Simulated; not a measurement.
## InGaN2: band-structure calculation (part 2 of 2)

Continued. System: InGaN2 (P3m1, 4 atoms in the cell). Method: DFT, HSE06, plane waves, PAW, no spin polarisation; cutoff 420 eV, 6×6×4 k-mesh, fixed occupations. The structure derives from a Materials Project entry. The geometry comes from this level: r2SCAN (a point of a series of strains). It belongs to a series of runs on one base structure; here: epitaxial_xy strain -4.0%.

Geometry of the input (Å; fractional positions):
```
3.2257  0.0000  0.0000
-1.6128  2.7935  0.0000
0.0000  0.0000  5.6337
In 0.0000  0.0000  0.9895
Ga 0.6667  0.3333  0.4920
N  0.6667  0.3333  0.1535
N  0.0000  0.0000  0.6067
```

**File bands.tsv**
```
# k_distance	band_0	band_1	band_2	band_3	band_4	band_5	band_6	band_7	band_8	band_9	band_10	band_11	band_12	band_13	band_14	band_15	band_16	band_17	band_18	band_19	band_20	band_21	band_22
# fermi_ev = 10.031683
# lock_threshold_ev = 1e-6
# [0, 0, 0] at k_distance = 0.000000
# [0.5, 0, 0] at k_distance = 1.124599
# [0.3333333333, 0.3333333333, 0] at k_distance = 1.773887
# [0, 0, 0.5] at k_distance = 3.187134
# [0.5, 0, 0.5] at k_distance = 4.311733
# [0.3333333333, 0.3333333333, 0.5] at k_distance = 4.961021
# levels_relative_to = fermi_ev
# free_energy_ev = -10153.319506
# largest_residual_norms_ev = 4.000e-4 5.000e-4 6.377e-4 1.138e-3 9.585e-4 9.346e-4 4.715e-4 4.711e-4 3.516e-4 3.430e-4 5.280e-4 2.166e-4 3.648e-4 3.630e-4 5.308e-4 9.853e-4 6.019e-4 6.987e-4 1.534e-3 8.001e-4 8.908e-4 9.242e-4 1.342e-3
0.000000	-17.494845	-17.186142	-16.142936	-16.142936	-15.912613	-15.912613	-15.784621	-15.181099	-15.181099	-14.674647	-14.674647	-13.685440	-7.893754	-1.338850	-1.338850	-0.712274	0.000000	0.000000	1.321419	5.323945	8.751144	11.294763	11.294763
1.124599	-17.280632	-17.197323	-16.029143	-16.022456	-15.892999	-15.874333	-15.174251	-15.029955	-14.875095	-14.553233	-13.511124	-12.673347	-7.022526	-5.553562	-4.650351	-3.015002	-2.735909	-1.047189	5.438059	5.797587	6.459630	9.310932	10.660993
1.773887	-17.244354	-17.181823	-16.067856	-15.955168	-15.933451	-15.867349	-15.076926	-14.999670	-14.823561	-14.785265	-13.242176	-12.285675	-6.205038	-5.617187	-5.129223	-3.474568	-3.311597	-2.946735	5.050262	7.984594	7.997231	9.103038	9.918158
3.187134	-17.326072	-17.175326	-16.143133	-16.143133	-15.914499	-15.914499	-15.421223	-15.177978	-15.177978	-14.787011	-14.677338	-14.677338	-4.972471	-4.584525	-1.129682	-1.129682	-0.239390	-0.239390	3.944954	4.696068	8.038900	10.111497	11.363392
4.311733	-17.259474	-17.179343	-16.045732	-16.020327	-15.900063	-15.872630	-15.140579	-14.966347	-14.892242	-14.554013	-13.636362	-12.680848	-7.354469	-6.429226	-2.844450	-2.577878	-2.349823	-1.604433	4.321295	4.647300	8.038517	9.672925	9.852992
4.961021	-17.233397	-17.158717	-16.049778	-15.966438	-15.929422	-15.888025	-15.035137	-15.016906	-14.819884	-14.788110	-13.342801	-12.227903	-6.810035	-5.869065	-4.867959	-4.041983	-2.401071	-1.917607	6.354946	6.578079	6.591102	8.311821	9.622497
```

**File rho_z.tsv**
```
# z_ang	rho[e/angstrom^3]
# format = dft-planar-average/11
# lattice	3.225681672	0.000000000	0.000000000
# lattice	-1.612840836	2.793522272	0.000000000
# lattice	0.000000000	0.000000000	5.633650322
# sites	4
# site	49	-0.000000000	0.000000000	5.574587733
# site	31	1.612840836	0.931174091	2.771604925
# site	7	1.612840836	0.931174091	0.864515127
# site	7	-0.000000000	0.000000000	3.417677143
0.000000	1.372286e0
0.140841	1.274214e0
0.281683	1.099447e0
0.422524	9.378304e-1
0.563365	8.326851e-1
0.704206	7.711406e-1
0.845048	7.184262e-1
0.985889	6.467699e-1
1.126730	5.484326e-1
1.267571	4.327622e-1
1.408413	3.244109e-1
1.549254	2.435952e-1
1.690095	1.929010e-1
1.830936	1.692578e-1
1.971778	1.736465e-1
2.112619	2.170189e-1
2.253460	3.419290e-1
2.394301	6.554698e-1
2.535143	1.252443e0
2.675984	1.918982e0
2.816825	2.125693e0
2.957666	1.740862e0
3.098508	1.230312e0
3.239349	9.297577e-1
3.380190	7.913734e-1
3.521031	6.928742e-1
3.661873	5.835653e-1
3.802714	4.597856e-1
3.943555	3.418534e-1
4.084396	2.516122e-1
4.225238	1.920250e-1
4.366079	1.586772e-1
4.506920	1.487090e-1
4.647762	1.658690e-1
4.788603	2.259704e-1
4.929444	3.546024e-1
5.070285	5.659437e-1
5.211127	8.410264e-1
5.351968	1.120974e0
5.492809	1.320921e0
```

**File v_z.tsv**
```
# z_ang	v_es[eV]	v_tot[eV]
# format = dft-planar-average/11
# xc	hse06
# density_cutoff_ev	1680
# datasets	In=:simpson_from_first_knot:soft:fock:shift=0	Ga=:simpson_from_first_knot:soft:fock:shift=0	N=:simpson_from_first_knot:soft:fock:shift=0
# lattice	3.225681672	0.000000000	0.000000000
# lattice	-1.612840836	2.793522272	0.000000000
# lattice	0.000000000	0.000000000	5.633650322
# sites	4
# site	49	-0.000000000	0.000000000	5.574587733
# site	31	1.612840836	0.931174091	2.771604925
# site	7	1.612840836	0.931174091	0.864515127
# site	7	-0.000000000	0.000000000	3.417677143
0.000000	-1.226381e0	-1.274875e1
0.140841	-9.095821e-1	-1.258377e1
0.281683	-6.959523e-1	-1.234406e1
0.422524	-5.334062e-1	-1.196169e1
0.563365	-5.500967e-2	-1.109206e1
0.704206	1.008188e0	-9.540885e0
0.845048	2.667715e0	-7.399689e0
0.985889	4.677941e0	-4.914605e0
1.126730	6.973260e0	-2.099474e0
1.267571	9.427845e0	9.291898e-1
1.408413	1.153316e1	3.636316e0
1.549254	1.273470e1	5.358942e0
1.690095	1.275700e1	5.673553e0
1.830936	1.188468e1	4.883227e0
1.971778	1.035416e1	3.390757e0
2.112619	8.567167e0	1.409026e0
2.253460	7.004931e0	-8.056165e-1
2.394301	5.826961e0	-2.778542e0
2.535143	5.004277e0	-4.335704e0
2.675984	4.341229e0	-5.630835e0
2.816825	3.318132e0	-7.159846e0
2.957666	1.877514e0	-8.936756e0
3.098508	5.232123e-1	-1.039833e1
3.239349	-1.531167e-1	-1.095894e1
3.380190	3.423504e-1	-1.013448e1
3.521031	2.144964e0	-7.883596e0
3.661873	4.898266e0	-4.574112e0
3.802714	7.842669e0	-1.012978e0
3.943555	1.036329e1	2.158425e0
4.084396	1.201762e1	4.416626e0
4.225238	1.249435e1	5.376759e0
4.366079	1.210296e1	5.175002e0
4.506920	1.116044e1	4.239014e0
4.647762	9.522231e0	2.682141e0
4.788603	7.201359e0	5.483728e-3
4.929444	4.628087e0	-3.426493e0
5.070285	2.281347e0	-6.738601e0
5.211127	4.611646e-1	-9.475499e0
5.351968	-6.945485e-1	-1.136375e1
5.492809	-1.224113e0	-1.242339e1
```

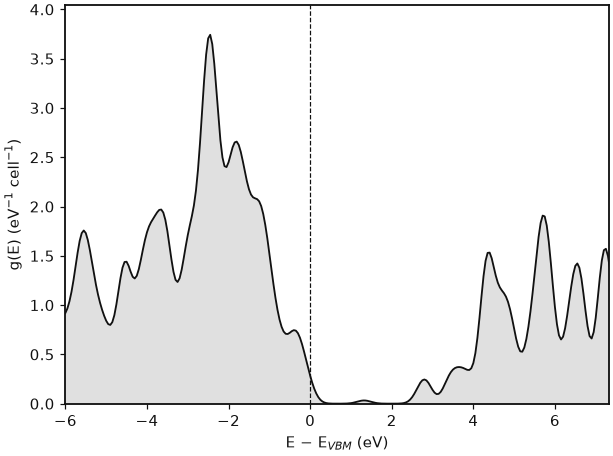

Density of states (the curve is built from the levels of the k mesh with Gaussians 0.4 eV wide, which also blur the band edges), with energies from the valence-band top. There is a gap of 1.32 eV on the k-point mesh. Small ripples come from the finite k-point mesh.

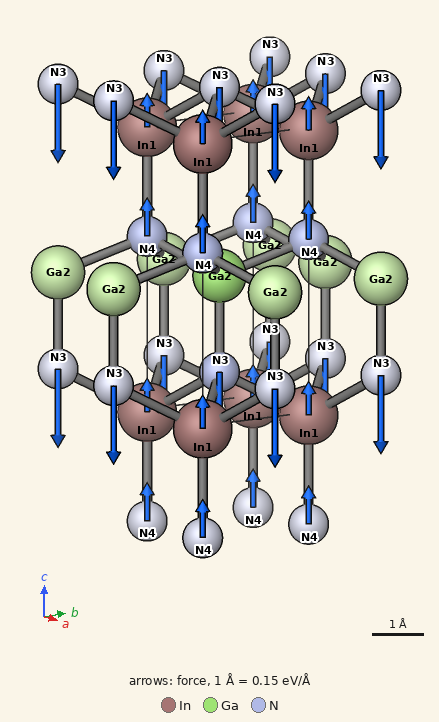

Forces on the atoms as blue arrows (ball-and-stick view of the cell of the calculation, seen slightly off an axis; neighbours outside the cell are drawn fainter; atoms are numbered from 1 in the order of the input); the smallest are left out. The largest act on N3 (0.24 eV/Å); N4 (0.12 eV/Å); In1 (0.10 eV/Å). The geometry is not a stationary point of this energy.

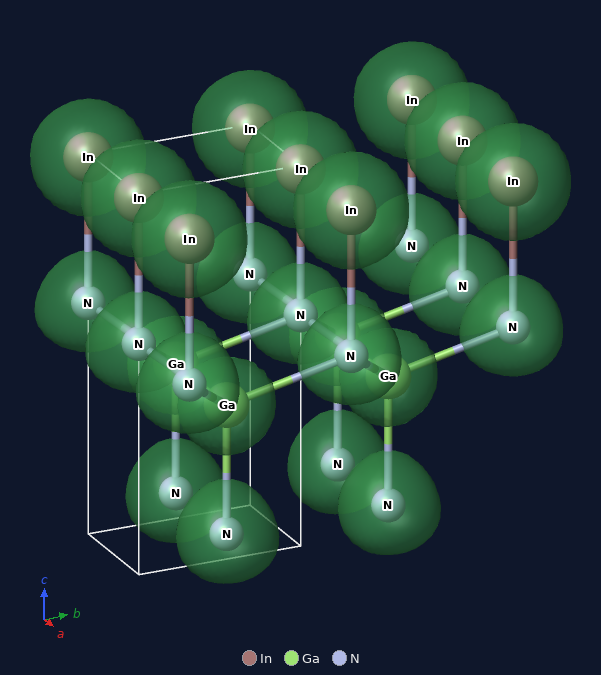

Isosurface of the valence electron density at 1 e/Å³ (green), seen slightly off an axis. Sticks mark near contacts. The outline is the cell set on symmetry axes. At this value the density breaks into separate islands; it holds about 65 % of the electrons treated as valence (semicore included). It is pinched off along the Ga–N (1.91 Å), In–N (2.08 Å), Ga–N (1.97 Å) and In–N (2.16 Å) contacts. On the grid the lowest density along these lines, outside the cores, is 0.77 e/Å³ (Ga–N, 1.91 Å), 0.68 e/Å³ (In–N, 2.08 Å), 0.69 e/Å³ (Ga–N, 1.97 Å) and 0.59 e/Å³ (In–N, 2.16 Å). In a PAW calculation such maps are meaningful between the atoms, not at the nuclei.

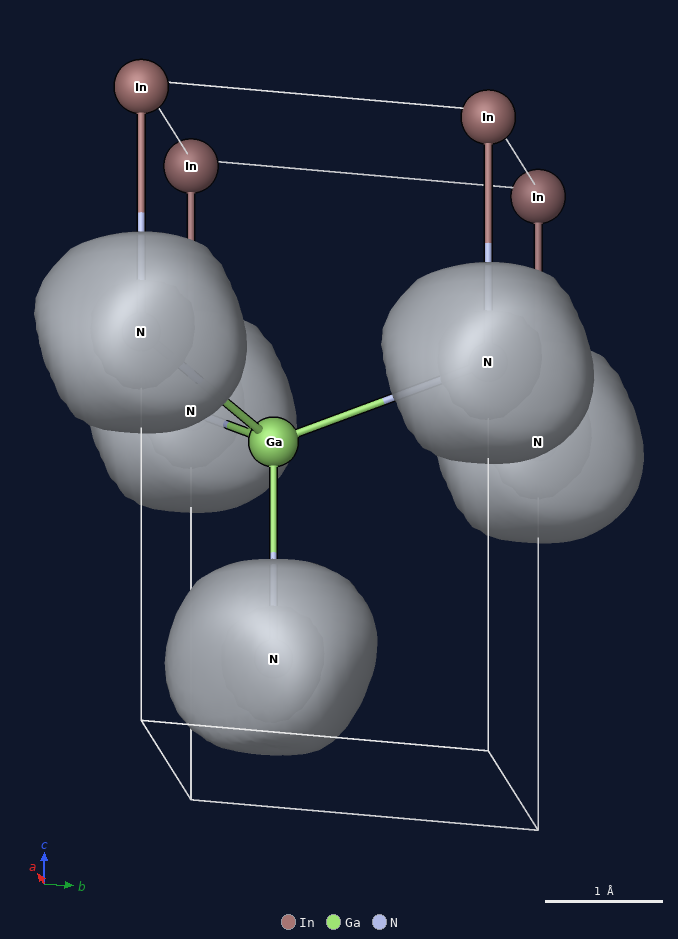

Isosurface of the electron localisation function at 0.7 (grey), seen at an oblique angle. Core shells and regions of very low density are left out. Sticks mark near contacts. The outline is the cell set on symmetry axes. Values along some short contacts: Ga–N (1.91 Å): the ELF is about 0.45 at the midpoint. In–N (2.08 Å): the ELF is about 0.25 at the midpoint.

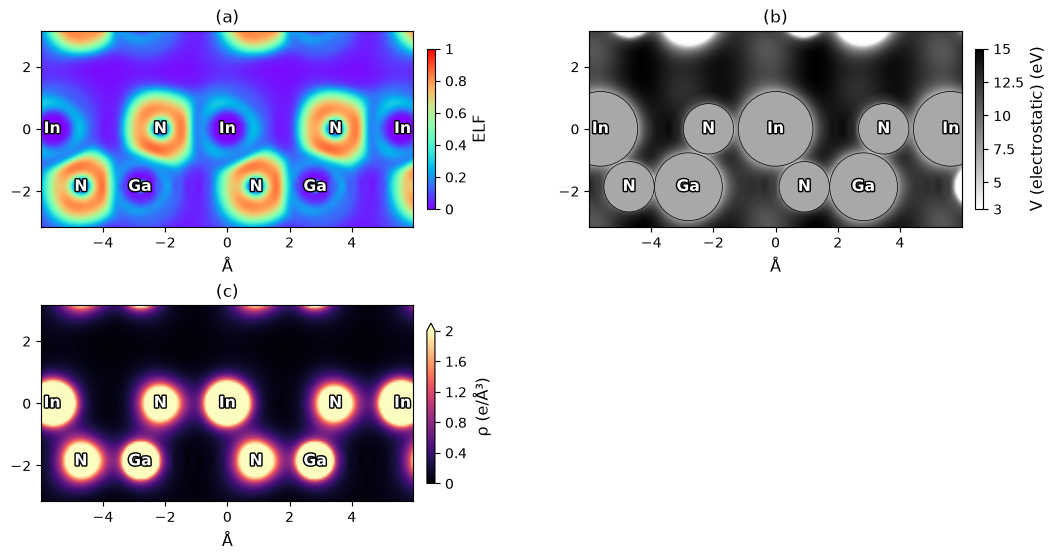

(a) electron localisation function; (b) electrostatic potential (local pseudopotential plus Hartree) felt by an electron; (c) valence electron density on the (110) plane of the conventional cell. Grey discs, where drawn, cover atomic cores. The section cuts through In, Ga and N sites. Ga–N (1.91 Å): ρ at the midpoint is about 0.78 e/Å³; the ELF is about 0.45 at the midpoint. In–N (2.08 Å): the density is about 0.68 e/Å³ at the midpoint; the ELF is about 0.25 at the midpoint. Ga–N (1.97 Å): ρ at the midpoint is about 0.71 e/Å³; the ELF is about 0.45 at the midpoint. In–N (2.16 Å): ρ at the midpoint is about 0.59 e/Å³; the ELF is about 0.25 at the midpoint. Away from the nuclei the density in this plane falls to 0.03 e/Å³ at its lowest. Outside the cores the potential energy rises away from the atoms and is highest about 1.8 Å from the nearest atoms; outside the discs it spans about 11 eV, and its zero is arbitrary.

Run time: the HSE06 single point behind this (4 atoms in its input) took 1.8 min (wall time) on 4 threads of Intel Xeon at 2.5 GHz (Skylake/Cascade Lake), with a peak memory of 1.6 GiB. The command was `dft run input.yaml --threads 4 --pin off --max-ram 4608MiB --backend cpu --events-out ev --progress --plain --runs-dir out`. The host was shared, and the program was a development build.
